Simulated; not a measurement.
**What a change does: single-point calculation on Fe3Co**

System: Fe3Co (P4/mmm, 4 atoms in the cell).
Method of run A: DFT PBEsol, scalar-relativistic, plane waves, PAW, no spin polarisation.

The structure derives from a Materials Project entry. Text and figures count atoms from 1; the logs count them from 0 in places.

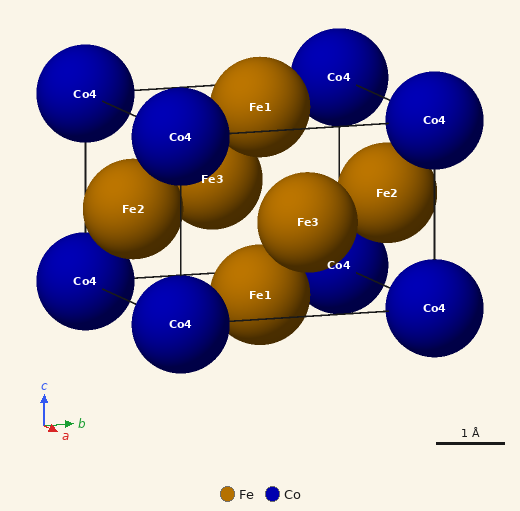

Figure 1. The structure as given in the input (spheres-only view of the cell of the calculation, seen slightly off an axis; atoms are numbered from 1 in the order of the input). An atom can appear more than once, as a periodic image.

## Input, run A
```yaml
crystal:
  lattice:
    - [4.023579445, 0.0, 0.0]
    - [0.0, 4.023579445, 0.0]
    - [0.0, 0.0, 2.82770517]
  atoms:
    - { symbol: Fe, position: [0.5, 0.5, 0.0] }
    - { symbol: Fe, position: [0.5, 0.0, 0.5] }
    - { symbol: Fe, position: [0.0, 0.5, 0.5] }
    - { symbol: Co, position: [0.0, 0.0, 0.0] }
basis:
  ecutwfc: 420
kpoints:
  mp_grid: { grid: [10, 10, 14] }
hamiltonian:
  xc: pbesol
scf:
  occupations: { method: gaussian, width: 0.1 }
  lower_state_search: "off"
output:
  forces: true
  stress: true
  eigenvalues: true
```

Launched with:
```bash
dft run input.yaml --threads 1 --pin off --max-ram 2560MiB --backend cpu --events-out ev --progress --plain --runs-dir out
```

Hardware: 1 thread of Intel Xeon (Sapphire Rapids), 192 GiB of memory available, shared host.

## Output, shortened to warnings, some set-up lines, iterations and results (run A)
```
Basis set: ecut = 420 eV, 913 PW (Γ), exchange–correlation on 54×54×40 points (8 copies of the dense FFT grid, shifted against one another)
Symmetry: 16 space group operations
k-points: 168 of 1400
Initial density: superposition of atomic densities (neutral atoms: chi_scale 0, normalization atom), corrected by the library's trained network
[...]
SCF iter   1: F=—  HF=-18437.434946 eV  |F-HF|=—  |Δ(HF+E_count)|=         —  Δρ=4.10e-2  dr2=7.84e-1  ethr=1.77e-3  ⟨swp⟩=3.4  Hψ=19087  notcnv=0
SCF iter   2: F=—  HF=-18437.406869 eV  |F-HF|=—  |Δ(HF+E_count)|=   2.81e-2  Δρ=1.40e-2  dr2=1.02e-1  ethr=1.21e-3  ⟨swp⟩=2.0  Hψ=8619  notcnv=0  defer=24
SCF iter   3: F=—  HF=-18437.404176 eV  |F-HF|=—  |Δ(HF+E_count)|=   2.69e-3  Δρ=8.49e-3  dr2=3.67e-2  ethr=1.58e-4  ⟨swp⟩=1.0  Hψ=6528  notcnv=0  defer=24
SCF iter   4: F=—  HF=-18437.403249 eV  |F-HF|=—  |Δ(HF+E_count)|=   9.27e-4  Δρ=2.29e-3  dr2=1.32e-3  ethr=5.64e-5  ⟨swp⟩=1.0  Hψ=6528  notcnv=0  defer=24
SCF iter   5: F=—  HF=-18437.403123 eV  |F-HF|=—  |Δ(HF+E_count)|=   1.26e-4  Δρ=7.53e-4  dr2=2.00e-4  ethr=2.03e-6  ⟨swp⟩=1.0  Hψ=6528  notcnv=0  defer=24
SCF iter   6: F=—  HF=-18437.403125 eV  |F-HF|=—  |Δ(HF+E_count)|=   1.76e-6  Δρ=2.96e-4  dr2=4.29e-5  ethr=3.07e-7  ⟨swp⟩=2.3  Hψ=10740  notcnv=0  defer=24
SCF iter   7: F=—  HF=-18437.403080 eV  |F-HF|=—  |Δ(HF+E_count)|=   4.46e-5  Δρ=1.11e-4  dr2=5.47e-6  ethr=6.61e-8  ⟨swp⟩=1.0  Hψ=6531  notcnv=0  defer=24
SCF iter   8: F=—  HF=-18437.403080 eV  |F-HF|=—  |Δ(HF+E_count)|=   8.38e-7  Δρ=3.32e-5  dr2=6.77e-7  ethr=8.41e-9  ⟨swp⟩=2.4  Hψ=9016  notcnv=0  defer=24
SCF iter   9: F=—  HF=-18437.403080 eV  |F-HF|=—  |Δ(HF+E_count)|=   7.25e-8  Δρ=3.33e-5  dr2=1.33e-7  ethr=1.54e-10  ⟨swp⟩=5.6  Hψ=27322  notcnv=0
SCF iter  10: F=-18437.403080 eV  HF=-18437.403080 eV  |F-HF|=1.48e-8  |Δ(HF+E_count)|=   4.69e-8  Δρ=8.43e-6  dr2=2.29e-8  ethr=1.54e-10  ⟨swp⟩=4.0  Hψ=20425  notcnv=0
SCF 1 converged in 10 iterations: F = -18437.403080 eV  dr2 = 2.29e-8
SCF converged after 10 iterations
Free energy (F): -18437.403080 eV
Harris-Foulkes:  -18437.403080 eV  (|F-HF|=1.48e-8)
Internal energy: -18437.316921 eV  (E = F + TS)
E sigma→0 (E₀):  -18437.360000 eV
Entropy (-TS):   -0.086159 eV (-21.540 meV/atom)
Fermi energy:    18.000765 eV
--- Per-component energies (eV) ---
  E_band       = -912.349902
  E_kinetic    = 1505.594291
  E_local      = -9125.169920  (includes V_loc(G=0)·N_el)
  E_nonlocal   = 1106.910790
  E_hartree    = 3814.121946
  E_xc         = -508.426478
  E_vxc        = -657.923743  (∫ρ·V_xc dr)
  E_paw        = -5480.526652  (= ΣΔE_a)
  E_vpaw       = -1370.006063  (= ΣTr[D̂ρ^β])
  E_aug_tail   = 0.002312  (compensation charges beyond the density's cutoff)
  E_ewald      = -9750.549235
  E_core_change = 0.726024  (= ΣΔE_core)
  E_smearing   = -0.086159  (= −TS)
  E_closure    = 0.000000  (closes the sum)
  Σ components = -18437.403080   (vs F -18437.403080, Δ=0.00e0)
--- Forces (eV/Å), atoms counted from 1 ---
  atom   1  Fe     0.00000000     0.00000000     0.00000000
  atom   2  Fe     0.00000000     0.00000000     0.00000000
  atom   3  Fe     0.00000000     0.00000000     0.00000000
  atom   4  Co     0.00000000     0.00000000     0.00000000
  max |Σ_I F_I| component: 1.80e-28 eV/Å
--- Stress (GPa, compression-positive) ---
      -27.445764       0.000000       0.000000
        0.000000     -27.445764       0.000000
        0.000000       0.000000     -27.621331
  P = ⅓ Tr σ = -27.5043 GPa (-275.043 kbar)
```

The input of run B differs as follows (lines with − go, lines with + come):
```diff
-    - [4.023579445, 0.0, 0.0]
-    - [0.0, 4.023579445, 0.0]
-    - [0.0, 0.0, 2.82770517]
+    - [4.0765273517, 0.0, 0.0]
+    - [0.0, 4.0765273517, 0.0]
+    - [0.0, 0.0, 2.8649160842]
```

What does this change do to the results?

With the same functional and potentials, run B lies 86.7 meV per atom higher. The pressure goes from −27.50 to −32.95 GPa. The volume per atom goes from 11.44 to 11.90 Å³. The cell is scaled evenly with the atoms at fixed fractional positions, so −ΔP/Δ ln V estimates the bulk modulus midway between the two volumes: about 140 GPa. The number of SCF iterations is the same. The plane waves at Γ go from 913 to 929.

## Output, shortened to warnings, some set-up lines, iterations and results (run B)
```
Basis set: ecut = 420 eV, 929 PW (Γ), exchange–correlation on 60×60×40 points (8 copies of the dense FFT grid, shifted against one another)
Symmetry: 16 space group operations
k-points: 168 of 1400
Initial density: superposition of atomic densities (neutral atoms: chi_scale 0, normalization atom), corrected by the library's trained network
[...]
SCF iter   1: F=—  HF=-18437.086558 eV  |F-HF|=—  |Δ(HF+E_count)|=         —  Δρ=3.85e-2  dr2=7.18e-1  ethr=1.77e-3  ⟨swp⟩=3.4  Hψ=19038  notcnv=0
SCF iter   2: F=—  HF=-18437.059549 eV  |F-HF|=—  |Δ(HF+E_count)|=   2.70e-2  Δρ=1.32e-2  dr2=9.32e-2  ethr=1.10e-3  ⟨swp⟩=2.0  Hψ=8601  notcnv=0  defer=23
SCF iter   3: F=—  HF=-18437.057131 eV  |F-HF|=—  |Δ(HF+E_count)|=   2.42e-3  Δρ=8.17e-3  dr2=3.50e-2  ethr=1.43e-4  ⟨swp⟩=1.0  Hψ=6530  notcnv=0  defer=23
SCF iter   4: F=—  HF=-18437.056282 eV  |F-HF|=—  |Δ(HF+E_count)|=   8.49e-4  Δρ=2.27e-3  dr2=1.32e-3  ethr=5.39e-5  ⟨swp⟩=1.0  Hψ=6530  notcnv=0  defer=23
SCF iter   5: F=—  HF=-18437.056162 eV  |F-HF|=—  |Δ(HF+E_count)|=   1.20e-4  Δρ=7.71e-4  dr2=2.18e-4  ethr=2.02e-6  ⟨swp⟩=1.0  Hψ=6537  notcnv=0  defer=23
SCF iter   6: F=—  HF=-18437.056165 eV  |F-HF|=—  |Δ(HF+E_count)|=   3.62e-6  Δρ=3.12e-4  dr2=4.88e-5  ethr=3.36e-7  ⟨swp⟩=1.3  Hψ=6995  notcnv=0  defer=23
SCF iter   7: F=—  HF=-18437.056173 eV  |F-HF|=—  |Δ(HF+E_count)|=   7.85e-6  Δρ=1.12e-4  dr2=6.32e-6  ethr=7.51e-8  ⟨swp⟩=1.0  Hψ=6534  notcnv=0  defer=23
SCF iter   8: F=—  HF=-18437.056172 eV  |F-HF|=—  |Δ(HF+E_count)|=   8.44e-7  Δρ=3.23e-5  dr2=5.67e-7  ethr=9.72e-9  ⟨swp⟩=2.4  Hψ=8812  notcnv=0  defer=23
SCF iter   9: F=—  HF=-18437.056173 eV  |F-HF|=—  |Δ(HF+E_count)|=   9.49e-8  Δρ=4.15e-5  dr2=2.32e-7  ethr=1.54e-10  ⟨swp⟩=5.6  Hψ=27358  notcnv=0
SCF iter  10: F=-18437.056172 eV  HF=-18437.056172 eV  |F-HF|=1.02e-8  |Δ(HF+E_count)|=   7.35e-8  Δρ=7.62e-6  dr2=1.78e-8  ethr=1.54e-10  ⟨swp⟩=4.0  Hψ=21548  notcnv=0
SCF 1 converged in 10 iterations: F = -18437.056172 eV  dr2 = 1.78e-8
SCF converged after 10 iterations
Free energy (F): -18437.056172 eV
Harris-Foulkes:  -18437.056172 eV  (|F-HF|=1.02e-8)
Internal energy: -18436.965429 eV  (E = F + TS)
E sigma→0 (E₀):  -18437.010801 eV
Entropy (-TS):   -0.090743 eV (-22.686 meV/atom)
Fermi energy:    17.135079 eV
--- Per-component energies (eV) ---
  E_band       = -963.667508
  E_kinetic    = 1500.890119
  E_local      = -9324.505631  (includes V_loc(G=0)·N_el)
  E_nonlocal   = 1108.592502
  E_hartree    = 3888.687056
  E_xc         = -506.519327
  E_vxc        = -655.377762  (∫ρ·V_xc dr)
  E_paw        = -5480.934313  (= ΣΔE_a)
  E_vpaw       = -1370.641226  (= ΣTr[D̂ρ^β])
  E_aug_tail   = 0.002531  (compensation charges beyond the density's cutoff)
  E_ewald      = -9623.904390
  E_core_change = 0.726024  (= ΣΔE_core)
  E_smearing   = -0.090743  (= −TS)
  E_closure    = -0.000000  (closes the sum)
  Σ components = -18437.056172   (vs F -18437.056172, Δ=0.00e0)
--- Forces (eV/Å), atoms counted from 1 ---
  atom   1  Fe     0.00000000     0.00000000     0.00000000
  atom   2  Fe     0.00000000     0.00000000     0.00000000
  atom   3  Fe     0.00000000    -0.00000000     0.00000000
  atom   4  Co     0.00000000     0.00000000     0.00000000
  max |Σ_I F_I| component: 1.25e-28 eV/Å
--- Stress (GPa, compression-positive) ---
      -32.883008       0.000000       0.000000
        0.000000     -32.883008       0.000000
        0.000000       0.000000     -33.091987
  P = ⅓ Tr σ = -32.9527 GPa (-329.527 kbar)
```

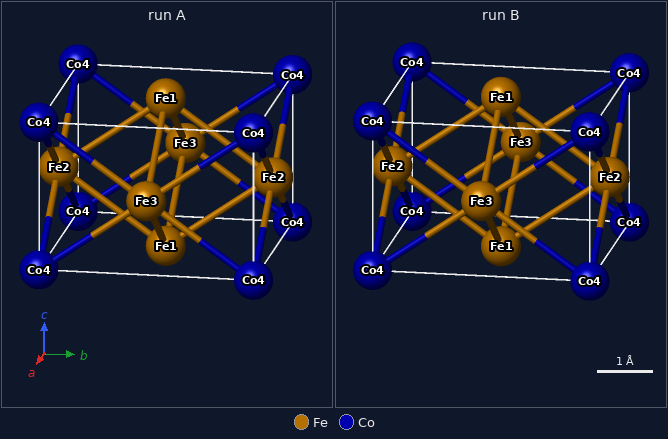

Figure 2. The two input geometries at one scale (ball-and-stick view of the cell of the calculation, seen slightly off an axis). The atoms keep their places relative to the cell (all moves are under 0.005 Å). The volume changes by +4.0 %, with a = b 4.024 → 4.077 Å (+1.3 %), c 2.828 → 2.865 Å (+1.3 %). Among the contacts that change: Fe1–Fe2 2.459 → 2.491 Å, Fe2–Co4 2.459 → 2.491 Å.

## The two runs side by side

| quantity | run A | run B |
| --- | --- | --- |
| outcome | converged | converged |
| free energy per atom (eV) | −4609.3508 | −4609.2640 |
| energy per atom, smearing taken to zero (eV) | −4609.3400 | −4609.2527 |
| gap on the mesh (eV) | 0.00 | 0.00 |
| pressure (GPa) | −27.50 | −32.95 |
| volume per atom (Å³) | 11.44 | 11.90 |
| largest force (eV/Å) | 0.000 | 0.000 |
| SCF iterations | 10 | 10 |
| irreducible k-points | 168 | 168 |
| plane waves at Γ | 913 | 929 |
| wall time (shared host) | 14 s | 16 s |

For both runs: The run has no spin polarisation, so a magnetic state may lie lower. For run A: The cell is under a tension of 28 GPa at this level, so it is not at its volume of zero pressure. For run B: The cell is under a tension of 33 GPa at this level, so it is not at its volume of zero pressure.
